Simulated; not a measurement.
# Mo (Im-3m): notebook, part 2 of 2

Earlier steps stand in the parts before.

## Step 4: Relaxation of cell and atoms, r2SCAN+D3(BJ)

Input file input.yaml:

```yaml
crystal:
  lattice:
    - [-1.5838089719, 1.5838089719, 1.5838089719]
    - [1.5838089719, -1.5838089719, 1.5838089719]
    - [1.5838089719, 1.5838089719, -1.5838089719]
  atoms:
    - { symbol: Mo, position: [0.0, 0.0, 0.0] }
hamiltonian:
  xc: r2scan
  pseudopotentials: { kind: paw }
  dispersion: d3bj
kpoints:
  mp_grid: { grid: [12, 12, 12] }
scf:
  occupations: { method: fermi_dirac, width: 0.05 }
output:
  forces: true
  stress: true
  write_density: true
  write_potential: true
  elf: true
  volumetric_format: npy
relax:
  f_tol: 0.01
  max_steps: 40
  cell: { stress_tol: 0.05 }
```

Launch:

```bash
$ dft run input.yaml --threads 2 --pin off --max-ram 5120MiB --backend cpu --events-out ev --progress --plain --runs-dir out
```

Wall time 4.7 s (2 threads of Arm Neoverse V2, shared host); peak memory 0.34 GiB.

The run converged. Its results:

```
Free energy                : -4967.9542 eV
Relaxed volume             : 15.43 Å³/atom
Relaxed cell               : a = 2.716 Å, b = 2.716 Å, c = 2.716 Å, α = 109.47°, β = 109.47°, γ = 109.47°
Space group after relaxing : Im-3m (No. 229)
Energy gained by relaxing  : 11.7 meV/atom
Ionic steps                : 4
Pressure after relaxing    : 0.0 GPa
Band gap on the k mesh     : none (metal or under the smearing width)
```

The path:
```csv
step,energy change (eV),largest force (eV/Å),volume (Å³)
1,0.0000,0.0000,15.89
2,-0.0118,0.0000,15.47
3,-0.0119,0.0000,15.43
4,-0.0117,0.0000,15.43
```

Final structure:
```
Mo
1.0
    -1.56828    1.56828    1.56828
     1.56828   -1.56828    1.56828
     1.56828    1.56828   -1.56828
Mo
1
Direct
  0.00000 0.00000 0.00000
```

Levels at points of the mesh, in eV from the Fermi level:
| k point | band 4 | band 5 | band 6 | band 7 | band 8 | band 9 | band 10 | band 11 |
| --- | --- | --- | --- | --- | --- | --- | --- | --- |
| (0.00, 0.00, 0.00) | -35.66 | -7.67 | -1.43 | -1.43 | -1.43 | 1.95 | 1.95 | 15.35 |
| (0.00, 0.00, -0.50) | -35.67 | -5.64 | -3.62 | 1.64 | 1.94 | 2.65 | 5.03 | 12.46 |
| (-0.50, -0.50, -0.50) | -36.72 | -5.72 | -5.72 | 4.23 | 4.23 | 4.23 | 9.59 | 9.59 |

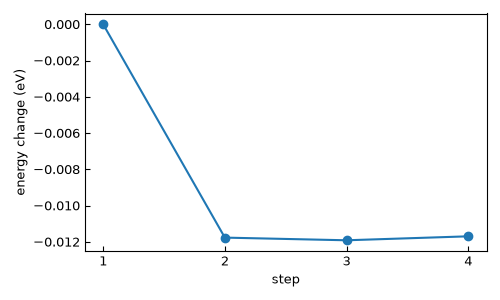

Energy along the run.

Axes a, b and c in the maps are those of the conventional cell.

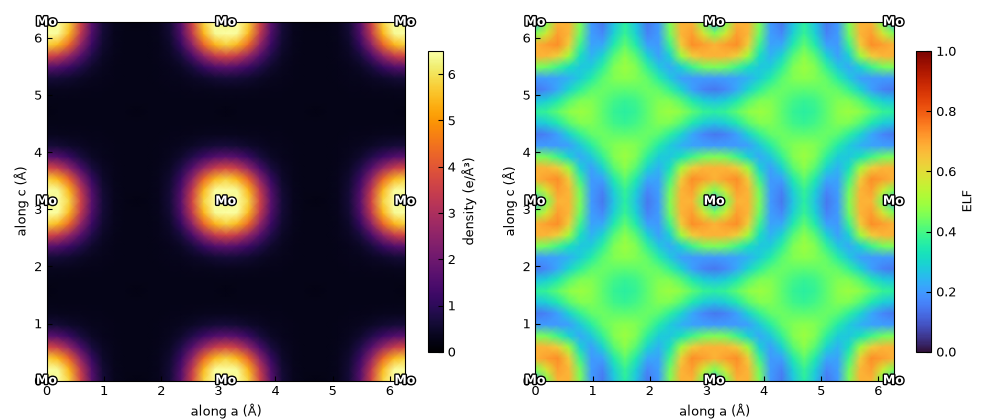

Density (left) and ELF (right) in the ac plane at y = 0.000 (fractional), which holds Mo. Only atoms in the plane are labelled. Both are smooth PAW fields of the valence electrons: close to the nuclei they are not physical.

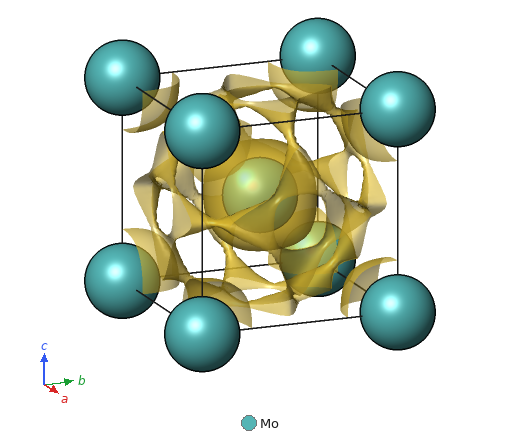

Surface of ELF = 0.43, just under the lower of the main maxima, in one cell; it is cut at the cell's faces.

ELF peaks at 0.49 between the atoms, 1.8 Å from Mo.

Caveat: the plane-wave basis is chosen anew once the cell has moved, so the energies of steps on either side of that aren't comparable; the dispersion damping was fitted for another functional or another form of the correction.

## Step 5: Single point, PBE

Input file input.yaml:

```yaml
crystal:
  lattice:
    - [-1.5838089719, 1.5838089719, 1.5838089719]
    - [1.5838089719, -1.5838089719, 1.5838089719]
    - [1.5838089719, 1.5838089719, -1.5838089719]
  atoms:
    - { symbol: Mo, position: [0.0, 0.0, 0.0] }
hamiltonian:
  xc: pbe
  pseudopotentials: { kind: paw }
kpoints:
  mp_grid: { grid: [7, 7, 7] }
scf:
  occupations: { method: fermi_dirac, width: 0.05 }
output:
  forces: true
  stress: true
  eigenvalues: true
```

Potentials or basis: built-in PAW.

Launch:

```bash
$ dft run input.yaml --threads 2 --pin off --max-ram 5120MiB --backend cpu --events-out ev --progress --plain --runs-dir out
```

Log:

```text
Warning: RAYON_NUM_THREADS=2 ignored (pool sized by the plan → 2); use --threads N
Engine: dft, aarch64-unknown-linux-gnu
Pseudopotentials: kind: paw
Pseudopotential: Mo, paw, valence charge 14, recommended cutoff 420 eV (normal), Mo.paw
Functional definition: PBE
  parameter kappa = 0.804
  parameter beta = 0.06672455060314922
  exchange = pbe_x(kappa = kappa, mu = beta*pi^2/3)
  correlation = pbe_c(beta = beta)
Crystal: 1 atoms, lattice volume = 15.892 Å³
Basis set: ecut = 420 eV, 321 PW (Γ), exchange–correlation on 40×40×40 points (8 copies of the dense FFT grid, shifted against one another)
Bands: 11, of which v1, the nominal top of the filled ones, is band 7 counted from 1 (6 counted from 0)
Symmetry: 48 space group operations
Space group: Im-3m (ITA 229), of the structure as read, at distance tolerance 2.5e-5 Å
k-points: 20 of 343
Non-local potential: Mo, projectors of the file, l = 0: 3, l = 1: 2, l = 2: 2, l = 3: 1
PAW form: soft (Blöchl's): semilocal exchange-correlation on the pseudo side does not see the compensation charge
PAW one-centre angular grid: Mo, 590 points (default); XC on 64 Gauss nodes
Initial density: superposition of atomic densities (neutral atoms: chi_scale 0, normalization atom), corrected by the library's trained network
Initial wavefunctions: pseudopotential atomic-orbital guess
Functional: x = pbe(κ = 0.804, μ = 0.2195149727645171), c = pbe(β = 0.06672455060314922)
SCF iter   1: F=—  HF=-4955.990089 eV  |F-HF|=—  |Δ(HF+E_count)|=         —  Δρ=3.98e-3  dr2=1.19e-3  ethr=1.77e-3  ⟨swp⟩=5.0  Hψ=1281  notcnv=0
preconditioner: auto → none  [metal: Δε(μ)=0.124 eV  Ē_g=8.168 eV  σ=0.050 eV  W_gap=0.46  n_scr=0 (ndim 8)  ℏωp=22.8 eV  f_vac=0.000  D(μ)=1.62/eV (n_scr^D=18)]
SCF iter   2: F=—  HF=-4955.990060 eV  |F-HF|=—  |Δ(HF+E_count)|=   2.93e-5  Δρ=1.93e-3  dr2=2.36e-4  ethr=8.47e-6  ⟨swp⟩=2.0  Hψ=435  notcnv=0
SCF iter   3: F=—  HF=-4955.990069 eV  |F-HF|=—  |Δ(HF+E_count)|=   9.17e-6  Δρ=3.75e-4  dr2=1.91e-5  ethr=1.68e-6  ⟨swp⟩=2.0  Hψ=357  notcnv=0
SCF iter   4: F=—  HF=-4955.990065 eV  |F-HF|=—  |Δ(HF+E_count)|=   4.57e-6  Δρ=6.69e-5  dr2=2.54e-7  ethr=1.36e-7  ⟨swp⟩=2.9  Hψ=345  notcnv=0
iter 5 did not close the SCF: its close was put off for the readings that it lacked (scf_convergence_deferred on its scf_iter line)
SCF iter   5: F=-4955.990064 eV  HF=-4955.990065 eV  |F-HF|=3.28e-8  |Δ(HF+E_count)|=   5.73e-9  Δρ=2.55e-5  dr2=4.29e-8  ethr=1.81e-9  ⟨swp⟩=2.0  Hψ=362  notcnv=0
SCF iter   6: F=-4955.990064 eV  HF=-4955.990065 eV  |F-HF|=2.71e-9  |Δ(HF+E_count)|=   1.65e-8  Δρ=8.24e-6  dr2=3.79e-9  ethr=3.07e-10  ⟨swp⟩=2.1  Hψ=785  notcnv=0
SCF 1 converged in 6 iterations: F = -4955.990064 eV  dr2 = 3.79e-9
SCF converged after 6 iterations
Free energy (F): -4955.990064 eV
Harris-Foulkes:  -4955.990065 eV  (|F-HF|=2.71e-9)
Internal energy: -4955.977867 eV  (E = F + TS)
E sigma→0 (E₀):  -4955.983966 eV
Entropy (-TS):   -0.012198 eV (-12.198 meV/atom)
Fermi energy:    20.679094 eV
--- Per-component energies (eV) ---
  E_band       = -60.212149
  E_kinetic    = 440.388662
  E_local      = -795.670189  (includes V_loc(G=0)·N_el)
  E_nonlocal   = 142.495408
  E_hartree    = 262.614209
  E_xc         = -183.386771
  E_vxc        = -228.869988  (∫ρ·V_xc dr)
  E_paw        = -3201.150534  (= ΣΔE_a)
  E_vpaw       = -143.783110  (= ΣTr[D̂ρ^β])
  E_aug_tail   = 0.000043  (compensation charges beyond the density's cutoff)
  E_ewald      = -1621.268694
  E_smearing   = -0.012198  (= −TS)
  E_closure    = 0.000000  (closes the sum)
  Σ components = -4955.990064   (vs F -4955.990064, Δ=0.00e0)
--- Forces (eV/Å), atoms counted from 1 ---
  atom   1  Mo    -0.00000000    -0.00000000    -0.00000000
  max |Σ_I F_I| component: 3.29e-32 eV/Å
--- Stress (GPa, compression-positive) ---
       -1.024303      -0.000000      -0.000000
       -0.000000      -1.024303      -0.000000
       -0.000000      -0.000000      -1.024303
  P = ⅓ Tr σ = -1.0243 GPa (-10.243 kbar)
--- Band table (eV; the first three rows and the last of 20) ---
  k-point 0: bands = ["-40.5776", "-13.8746", "-13.8746", "-13.8746", "13.5309", "19.3685", "19.3685", "19.3685", "22.3325", "22.3325", "35.3745"]
  k-point 1: bands = ["-40.5318", "-14.1390", "-13.9569", "-13.8764", "14.3593", "18.9191", "19.2464", "20.1824", "21.8439", "22.3609", "35.8330"]
  k-point 2: bands = ["-40.4276", "-14.7078", "-14.1376", "-13.8808", "15.6941", "18.0531", "19.3903", "21.9314", "22.3722", "22.5643", "34.8234"]
  k-point 19: bands = ["-40.1734", "-14.7938", "-14.7456", "-14.7456", "15.6295", "15.7641", "23.5312", "23.5312", "24.2202", "28.4940", "31.1646"]
```

Run time: 0.29 s. Hardware: 2 threads of Arm Neoverse V2, shared host; peak memory 0.24 GiB.

What came out:

```yaml
Free_energy: -4955.9901 eV
Pressure: -1.0 GPa
Band_gap_on_the_k_mesh: none (metal or under the smearing width)
```

Caveat: the k mesh is coarse (spacing up to 0.40 Å⁻¹), so the values aren't converged.

## Step 6: Summary

| task | level | cell | k mesh | cutoff (eV) | mesh quality | gap on the mesh (eV) | pressure (GPa) | V0 (Å³/atom) |
| --- | --- | --- | --- | --- | --- | --- | --- | --- |
| relaxation of cell and atoms | PBE | relaxed | 12 × 12 × 12 | 420 | not flagged | - | 0.0 | 15.78 |
| relaxation of cell and atoms | BLYP | relaxed | 12 × 12 × 12 | 420 | not flagged | - | 0.0 | 16.40 |
| relaxation of cell and atoms | r2SCAN+D3(BJ) | relaxed | 12 × 12 × 12 | 500 | not flagged | none | 0.0 | 15.43 |
| single point | PBE | as given | 7 × 7 × 7 | 420 | coarse | none | -1.0 | - |

Alike in all rows: potentials or basis built-in PAW; no spin polarisation; smearing fermi-dirac 0.05 eV.

Caveats: some runs use coarse meshes; the plane-wave basis is chosen anew once the cell has moved, so the energies of steps on either side of that aren't comparable (some runs); the dispersion damping was fitted for another functional or another form of the correction (some runs).

Absolute energies hang on the potentials; compare differences alone.
